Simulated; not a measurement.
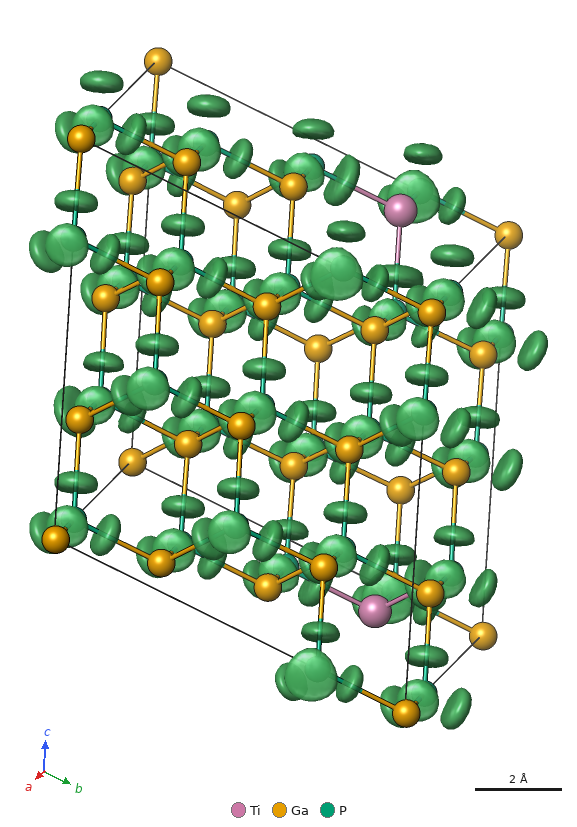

Figure 1: TiGa15P16 (cell charge +1, with a compensating background) (cell with a defect). Isosurface of the electron localisation function at 0.85 (green), seen slightly off an axis. Only the valence region is drawn (cores and ρ < 0.01 e/Å³ removed). Sticks mark near contacts.

The program warned that a starting moment wasn't kept; spin-polarised, but the moments vanished.

Level of theory: DFT r2SCAN, scalar-relativistic, plane waves, PAW.

Core electrons are frozen (PAW), and the valence fields are smoothed inside the atomic spheres.

Input file:

```
crystal:
  lattice:
    - [-5.45162498, 5.45162498, -5.45162498]
    - [5.45162498, -5.45162498, -5.45162498]
    - [-5.45162498, -5.45162498, 5.45162498]
  atoms:
    - { symbol: Ti, position: [0.2454948538, 0.7501608955, 8.74435e-05], spin: 2.0 }
    - { symbol: Ga, position: [-0.0005183149, 0.7504109324, 0.2503725476] }
    - { symbol: Ga, position: [0.7495488312, 0.7503300825, 0.4998283473] }
    - { symbol: Ga, position: [0.5015257302, 0.4984228723, 0.0004453698] }
    - { symbol: Ga, position: [0.5000403853, 0.7503454197, 0.7497332419] }
    - { symbol: Ga, position: [0.2502212599, 0.4985289558, 0.2517454042] }
    - { symbol: Ga, position: [-0.0023070683, 0.4990537215, 0.4960062228] }
    - { symbol: Ga, position: [0.7495988328, 0.2503568328, -0.0001510915] }
    - { symbol: Ga, position: [0.7457845951, 0.4990878055, 0.7478986626] }
    - { symbol: Ga, position: [0.4996478301, 0.2509851949, 0.249956619] }
    - { symbol: Ga, position: [0.2495579301, 0.250338768, 0.4998612959] }
    - { symbol: Ga, position: [-0.0029320085, 0.0017372019, -0.0007448652] }
    - { symbol: Ga, position: [-0.0009371705, 0.2497429373, 0.7493282352] }
    - { symbol: Ga, position: [0.7533732981, 0.0022382647, 0.2523277698] }
    - { symbol: Ga, position: [0.5021280759, 0.0023026699, 0.5037082566] }
    - { symbol: Ga, position: [0.2489639712, 0.0016549018, 0.7473738029] }
    - { symbol: P, position: [0.512060666, 0.0065595951, 0.258543669] }
    - { symbol: P, position: [0.2500581562, 1.0011793016, 0.4986725553] }
    - { symbol: P, position: [0.99903466, 1.0003941516, 0.7493203092] }
    - { symbol: P, position: [0.7501612351, 0.7503486434, 0.2503516265] }
    - { symbol: P, position: [0.748315898, 1.0011529434, 1.0002877966] }
    - { symbol: P, position: [0.5000811575, 0.7503705928, 0.5004238556] }
    - { symbol: P, position: [0.246127253, 0.7510455608, 0.7431007256] }
    - { symbol: P, position: [-0.0007590647, 0.4995785542, 0.2477854563] }
    - { symbol: P, position: [0.9868959979, 0.7506612663, 0.99386846] }
    - { symbol: P, position: [0.7490133948, 0.5002769087, 0.4992512044] }
    - { symbol: P, position: [0.4975464471, 0.4995541972, 0.7494926065] }
    - { symbol: P, position: [0.2491163638, 0.2487481624, 0.2502431944] }
    - { symbol: P, position: [0.253183531, 0.4970219256, 0.0021938758] }
    - { symbol: P, position: [1.0015899222, 0.2520414576, 0.5010805357] }
    - { symbol: P, position: [0.7508186388, 0.2520798516, 0.7518892701] }
    - { symbol: P, position: [0.4999612644, 0.2486412133, -0.0006038879] }
  host:
    lattice:
      - [0.0, 2.72581249, 2.72581249]
      - [2.72581249, 0.0, 2.72581249]
      - [2.72581249, 2.72581249, 0.0]
    atoms:
      - { symbol: Ga, position: [0.0, 0.0, 0.0] }
      - { symbol: P, position: [0.75, 0.75, 0.75] }
total_charge: 1
basis:
  ecutwfc: 500
  xc_grid: 3
kpoints:
  mp_grid: { grid: [2, 2, 2], shift: [0.5, 0.5, 0.5] }
hamiltonian:
  xc: r2scan
scf:
  occupations: { method: gaussian, width: 0.01 }
output:
  forces: true
  stress: false
  eigenvalues: true
  populations: true
  charged_corrections:
    defect_position: [0.25, 0.75, 0.0]
    epsilon: [[11.3853, 0.0, 0.0], [0.0, 11.3853, 0.0], [0.0, 0.0, 11.3853]]
  write_density: true
  write_potential: true
  elf: true
  volumetric_format: npy
magnetization:
  spin_polarized: true
relax:
  adjacent_minimum: "off"
  f_tol: 0.025
  max_steps: 45
```

Run with:

```sh
dft run input.yaml --threads 8 --pin off --max-ram 20480MiB --backend cpu --events-out ev --progress --plain --runs-dir out
```

The fields are those of the relaxed geometry.

Identify the bonds, lone pairs and shells in this picture.

Answer. The ELF exceeds this value in 60 lobes of the valence shell of P pointing towards Ga (polar bonds) and four lobes of the valence shell of P pointing towards Ti (polar bonds), counted in one cell of 32 atoms. Any copies at cell faces, edges or corners count once. Profiles from the grid: Ga–P (2.35 Å): the ELF peaks at about 0.90 in the valence shell of P, 0.7 Å from its nucleus, and is about 0.80 at the midpoint. Ti–P (2.39 Å): the ELF peaks at about 0.95 in the valence shell of P, 0.7 Å from its nucleus, and is about 0.70 at the midpoint.

Does the calculation give a band gap?

Answer. It is gapped, with a Kohn–Sham gap of 1.5 eV on the k-point mesh, an upper bound to the gap of this method.

Run time: the r2SCAN relaxation behind this (32 atoms in its input) needed 6.7 min of wall time on 8 threads of Intel Xeon at 2.5 GHz (Skylake/Cascade Lake), with a peak memory of 5.8 GiB. The machine was shared with other jobs. The program was a development build.
